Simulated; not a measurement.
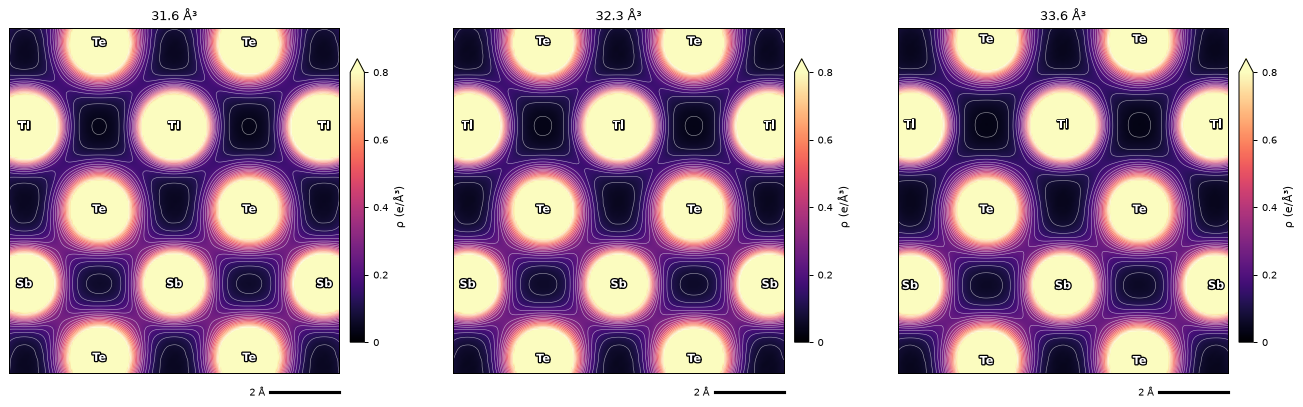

TlSbTe2. The valence charge density (pseudo) of cells scaled evenly to different volumes (given per atom above each panel), on the (110) plane of each (indices in the axes of the cell below), at one length scale and on one colour scale.

The calculation used Kohn-Sham DFT of a periodic cell, PBE, built-in PAW.

Core electrons are frozen (PAW), and the valence fields are smoothed inside the atomic spheres.

The largest cell:

```
Tl Te Sb
1.0
     4.45431    0.00000    0.00000
    -2.22715    1.28585    7.81911
     2.22715   -3.85754    0.00000
Tl Te Sb
1 2 1
Direct
  0.00000 0.00000 0.00000
  0.75700 0.27100 0.75700
  0.24300 0.72900 0.24300
  0.50000 0.50000 0.50000
```

| volume (Å³/atom) | Sb–Te contact in the plane (Å) | ρ at its midpoint (e/Å³) | pressure (GPa) | 
| --- | --- | --- | --- |
| 31.61 | 3.071 | 0.275 | 3.4 | 
| 32.27 | 3.092 | 0.267 | 2.3 | 
| 32.93 | 3.113 | ? | ? | 
| 33.59 | 3.134 | 0.251 | 0.6 | 

### What values belong in the row with question marks?

Over the known rows ln ρ falls by 1.45 per Å of Sb–Te distance (a least-squares line), which gives 0.259 e/Å³ at 3.113 Å; the calculation gives 0.259 e/Å³. For the pressure, a straight line in volume between the neighbouring rows gives 1.5 GPa; the calculation gives 1.4.

Time and hardware: 4 timed runs behind this (PBE single point; inputs of 4 atoms) needed 5.3 to 6.2 s of wall time each, on 2 threads of Intel Xeon at 2.6 GHz (Ice Lake). Launch command: `dft run input.yaml --threads 2 --pin off --max-ram 5120MiB --backend cpu --events-out ev --progress --plain --runs-dir out`. The hosts were shared, and the program was a development build.
